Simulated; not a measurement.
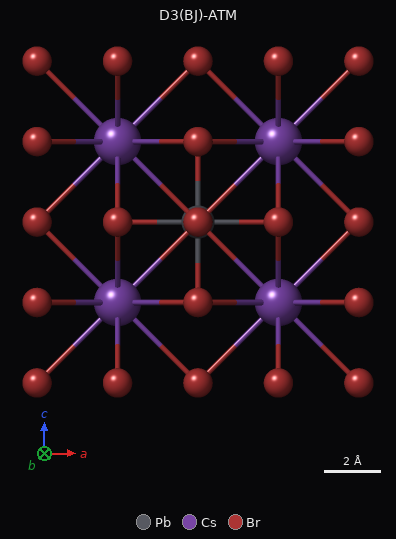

Solid CsPbBr$_{3}$ (set up in Pm-3m), relaxed (cell and atoms) with several dispersion corrections. The picture shows the result with D3(BJ)-ATM. A ball-and-stick model of the cell of the calculation, seen along the b axis.

Computed with an electronic-structure code: PBEsol, built-in PAW. Settings: plane-wave cutoff 420 eV; k-point mesh 5 × 5 × 5; occupations fermi-dirac; smearing width 0.05 eV; no spin polarisation; cell and atoms relaxed; force threshold 0.01 eV/Å.

| dispersion correction | volume (Å³/atom) | a (Å) |
| --- | --- | --- |
| D3(BJ) | ? | ? |
| D3(BJ)-ATM | 38.914 | 5.795 |
| D4 | 39.502 | 5.824 |
| none | 40.452 | 5.870 |

### Fill in the missing row.

With D3(BJ) the volume is the smallest of the series, below D3(BJ)-ATM (38.914). The calculation gives 38.769 Å³/atom (a = 5.787 Å). In order of volume: D3(BJ) < D3(BJ)-ATM < D4 < none; the spread is 4.3 %.

Whether another phase lies lower wasn't checked.

Cost: 4 timed runs behind this (inputs of 5 atoms) needed 1.4 to 2.8 s of wall time each, on 2 threads of AMD EPYC 9R45 (Zen 5). The hosts were shared with other jobs. The program was a development build.
